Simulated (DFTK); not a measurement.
System: diamond-type Ge, space group Fd-3m, 2 atoms in the primitive cell. The cell is scaled uniformly. Computed with DFTK 0.8.2: r2SCAN, cp2k.nc.sr.pbe.v0_1.largecore.gth (PBE, GTH), no spin polarisation, no spin-orbit coupling, 5×5×5 k mesh, 1061 eV cutoff, Fermi-Dirac smearing of 0.05 eV.

At a = 5.620 Å the lowest conduction level lies 0.44 eV (Γ) above the valence top at Γ.

How does this level move from a = 5.542 Å to a = 5.658 Å?

Answer. Γ falls by 0.62 eV. A straight line against ln V has a slope of −9.9 eV at Γ.

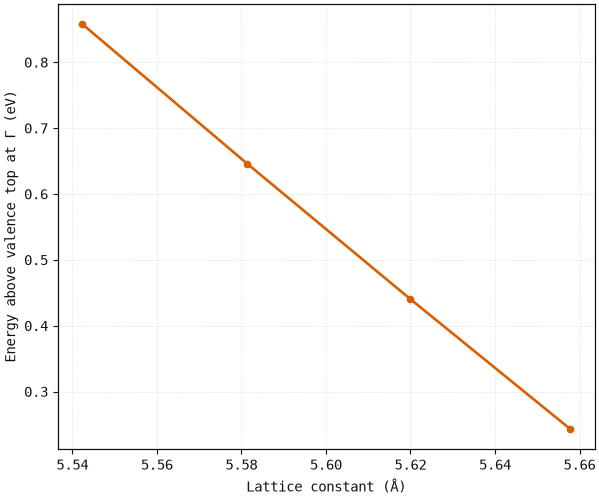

Lowest conduction level at Γ, counted from the valence-band top at Γ.

| cell | Γ (eV) |
| --- | --- |
| a = 5.542 Å | 0.86 |
| a = 5.581 Å | 0.65 |
| a = 5.620 Å | 0.44 |
| a = 5.658 Å | 0.24 |

The smallest gap over all k points computed is 0.57, 0.54, 0.44 and 0.24 eV in turn; it lies up to 0.29 eV under the lowest value plotted. GTH potentials come without recommended cutoffs, and this one wasn't checked for convergence. The potentials were made for another functional. Spin-orbit coupling is left out, which matters for Ge. LDA, GGA and most meta-GGA functionals understate gaps. Measured Ge has an indirect gap, with the conduction bottom at L. A mesh with an odd division misses points of the zone boundary, where a smaller gap can lie.

Cost: 4 timed runs behind this (r2SCAN single point; inputs of 2 atoms) took 1.9 to 2.2 min of wall time each, on one thread of Intel Xeon at 2.5 GHz (Skylake/Cascade Lake). Launch command: `julia --threads=1 run.jl`. The hosts were shared with other jobs, which can slow a run.
